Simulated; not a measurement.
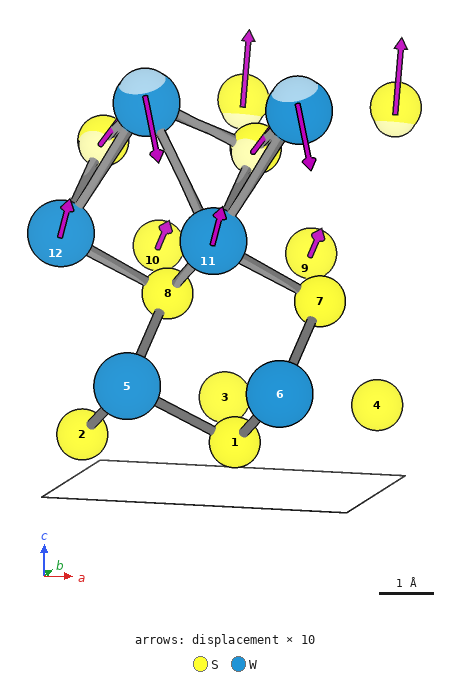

A constrained relaxation of a slab of composition WS2 (cut from the R3m phase). The starting structure is drawn faded, the final one solid; purple arrows show the displacements, 10 times their true length.

Style: ball-and-stick. Shown: the cell of the calculation, outlined in the plane, without the vacuum, slightly off an axis.

Case: clean slab, lower half held. The slab is the (1 0 1) face of WS2. 8 atoms are held fixed.

Method: DFT PBE+D3(BJ), scalar-relativistic, plane waves, PAW. Settings: plane-wave cutoff 420 eV; k-point mesh 5 × 5 × 1; occupations gaussian; smearing width 0.05 eV; no spin polarisation; dipole correction; atoms relaxed in a fixed cell; force threshold 0.03 eV/Å; at most 70 steps.

### Describe the change and its energy.

Over 3 accepted moves (4 points after the start) the energy falls by 0.413 eV per cell of the calculation. The largest force component left free by the constraints goes from 1.8 to 0.028 eV/Å. The line search rejected the trial step at point 3 of the run, counted from 0. The largest moves, 0.15 Å, are those of S and W atoms. Largest moves by element: S 0.15 Å, W 0.15 Å. The cell doesn't change. Some distances before and after: W–W 3.157 → 2.985 Å, S–W 2.407 → 2.480 Å, W–W 3.157 → 3.224 Å, S–W 2.407 → 2.368 Å. Among the angles between lasting bonds that change: S–W–S 135.5° → 147.0°, W–W–S 90.0° → 96.5°, W–W–S 90.0° → 96.3°.

Run time: a run of the PBE+D3(BJ) relaxation behind this (18 atoms in its input) took 93 s of wall time on 4 threads of Intel Xeon 6975P-C (Granite Rapids), with a peak memory of 2.4 GiB. Command: `dft run input.yaml --threads 4 --pin off --max-ram 10240MiB --backend cpu --events-out ev --progress --plain --runs-dir out`. The host was shared with other jobs. The program was a development build.
